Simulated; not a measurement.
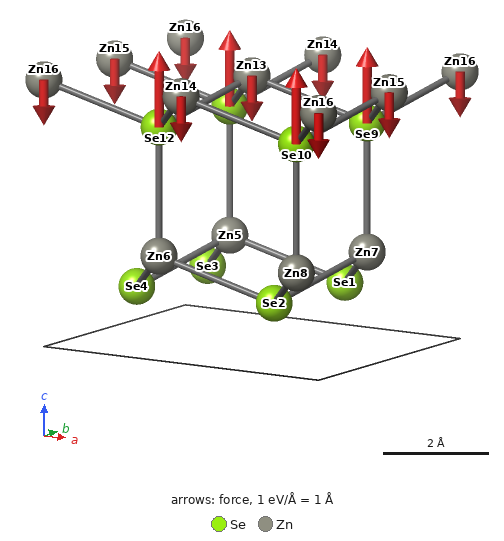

Starting geometry of a slab of composition ZnSe (cut from the F-43m phase) with the computed forces as red arrows. The picture is a ball-and-stick view of the cell of the calculation, outlined in the plane, without the vacuum (origin shifted), seen slightly off an axis.

Case: clean slab, lower planes held. The slab is the (1 1 1) face of ZnSe. 8 atoms are held fixed.

All numbers below come from DFT PBE, scalar-relativistic, plane waves, PAW. (plane-wave cutoff 420 eV; k-point mesh 2 × 2 × 1; occupations gaussian; smearing width 0.05 eV; no spin polarisation; dipole correction; atoms relaxed in a fixed cell; force threshold 0.03 eV/Å; at most 70 steps)

What follows when this structure is relaxed?

It isn't relaxed: the largest force vector, on Se atoms, is 1.47 eV/Å. The final displacements follow the starting forces only in part (cosine between the two patterns 0.69). The largest moves, 1.22 Å, are those of Zn atoms. Largest moves by element: Zn 1.22 Å, Se 0.28 Å. The lattice vectors keep their values. Among the contacts that change: Se–Zn 2.482 → 2.761 Å, Se–Zn 2.482 → 2.435 Å. Among the angles between lasting bonds that change: Zn–Se–Zn 109.5° → 73.9°, Zn–Se–Zn 109.5° → 112.7°, Se–Zn–Se 109.5° → 112.7°. After 13 geometry steps the energy has fallen by 1.640 eV per cell of the calculation. Largest force component left free by the constraints: 1.5 eV/Å at the start, 0.00086 eV/Å at the end. The forces were under the threshold at step 5 (counted from 0), but the run went on from there.

Timing: a run of the PBE relaxation behind this (16 atoms in its input) took 97 s of wall time on 4 threads of Arm Neoverse V1, with a peak memory of 1.8 GiB. Command: `dft run input.yaml --threads 4 --pin off --max-ram 10240MiB --backend cpu --events-out ev --progress --plain --runs-dir out`. The host was shared with other jobs. The program was a development build.
